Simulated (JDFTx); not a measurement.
## Energy of AlN along an even scaling of the cell

System: AlN (4 atoms in the cell).
Method: Kohn-Sham DFT of a periodic cell, PBEsol, PseudoDojo-SR-PBEsol-0.4.1-standard, no spin polarisation (JDFTx 1.7.0 (patched build)).

The 7 runs differ only in the geometry, by an even scaling of the cell at fixed fractional positions. The structure derives from an entry of the Crystallography Open Database.

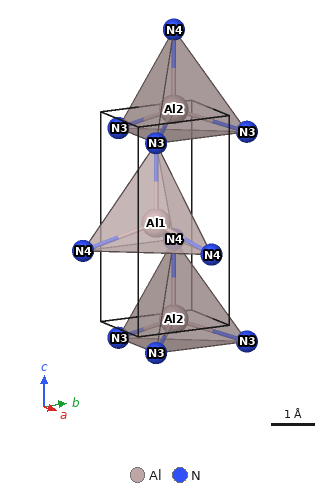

Figure 1. The structure of run 4 (polyhedral view of the cell of the calculation, seen slightly off an axis; polyhedra are completed across the faces of the cell; atoms are numbered from 1 in the order of the input). An atom can appear more than once, as a periodic image.

## Input of run 4
```
lattice \
    5.8827174260    -2.9413587130     0.0000000000 \
    0.0000000000     5.0945827342     0.0000000000 \
    0.0000000000     0.0000000000     9.4127258268
coords-type Lattice
ion Al     0.6666666667     0.3333333333     0.5000000000 1
ion Al     0.3333333333     0.6666666667     0.0000000000 1
ion N      0.6666666667     0.3333333333     0.8800000000 1
ion N      0.3333333333     0.6666666667     0.3800000000 1

ion-species pseudo/Al.upf
ion-species pseudo/N.upf
elec-cutoff 42 336
elec-ex-corr gga-PBEsol
kpoint-folding 10 10 6
elec-smearing Fermi 0.0018374661
elec-n-bands 14
electronic-SCF nIterations 100 energyDiffThreshold 1e-09
electronic-minimize nIterations 30 energyDiffThreshold 1e-7
forces-output-coords Cartesian

dump-name run.$VAR
dump End Ecomponents EigStats BandEigs Kpoints Forces Stress
```

Command:
```bash
jdftx -c 1 -i AlN.in -o AlN.out
```

Lattice vectors (Å) and fractional positions of run 4:
```
   3.113000    0.000000    0.000000
  -1.556500    2.695937    0.000000
   0.000000    0.000000    4.981000
Al  0.666667  0.333333  0.500000
Al  0.333333  0.666667  0.000000
N   0.666667  0.333333  0.880000
N   0.333333  0.666667  0.380000
```

Run 5 differs from it as follows:
```diff
-    5.8827174260    -2.9413587130     0.0000000000 \
-    0.0000000000     5.0945827342     0.0000000000 \
-    0.0000000000     0.0000000000     9.4127258268
+    5.9216769550    -2.9608384774     0.0000000000 \
+    0.0000000000     5.1283226760     0.0000000000 \
+    0.0000000000     0.0000000000     9.4750635760
```

## Results, with one run withheld

```tsv
run	volume per atom (Å³)	free energy per atom, from the lowest run given (meV)	pressure (GPa)	gap on the mesh (eV)
1	9.824	26.79	14.23	4.69
2	10.033	11.64	9.06	4.50
3	10.242	2.91	4.38	4.31
4	10.451	0.00	0.13	4.14
5	10.660	?	?	?
6	10.869	9.52	−7.21	3.80
7	11.078	21.01	−10.37	3.64
```

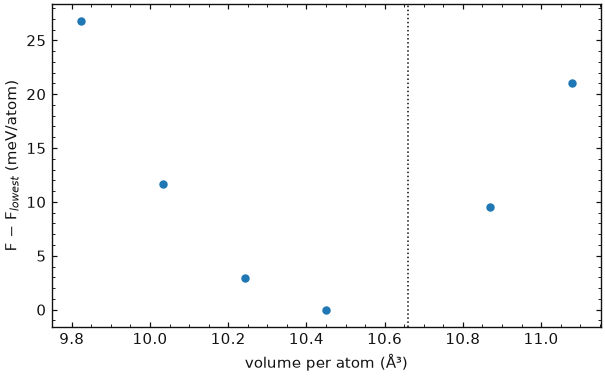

Figure 2. Free energy per atom of the runs given; the dotted line marks run 5.

What should run 5 give?

A cubic polynomial in V^(−2/3) (the Birch–Murnaghan form), fitted to the 6 runs given, misses them by under 0.01 meV per atom. With x = V^(−2/3) − 0.20987 Å⁻², it reads F = 0.19761 + 519.86 x + 3.3825e+05 x² − 83380 x³ (meV per atom). At run 5 it gives 2.37 meV per atom, and the run itself gives 2.37. The slope of the fit gives a pressure −dF/dV of −3.71 GPa there, and the run prints −3.72 GPa. The fit has its minimum at 10.458 Å³ per atom, where V d²F/dV² gives 202 GPa. Cell shape and fractional positions are held, so this is the stiffness under even scaling; the relaxed bulk modulus wasn't computed. The gap on the mesh goes, without turning, from 4.69 eV in run 1 to 3.64 eV in run 7; run 5 has 3.96 eV. These are gaps of this functional on this mesh, which can miss the band edges; they aren't the measured gap.

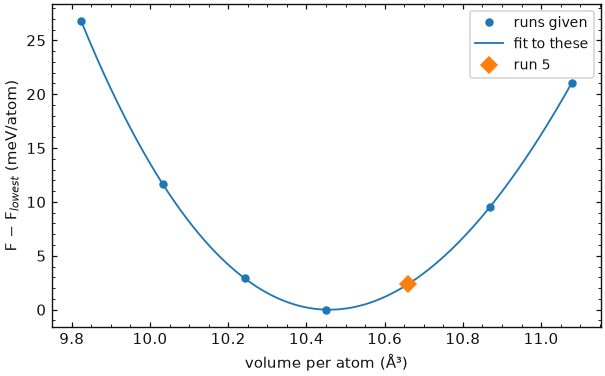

Figure 3. The fit and the withheld run.

## Some lines of the output (run 5)
```
[...]
unit cell volume = 287.741
     Etot =      -24.3169192690800138
        F =      -24.3169192690800138
	HOMO-LUMO gap: +0.145703
	Optical gap  : +0.145703 at state 0 ( [ +0.000000 +0.000000 +0.000000 ] spin 0 )
```

Run times: 7 timed runs behind this (PBEsol equation of state; inputs of 4 atoms) took 4 to 4.2 min of wall time each (median 4.1 min), on one thread of Arm Neoverse N1. The hosts were shared with other jobs.
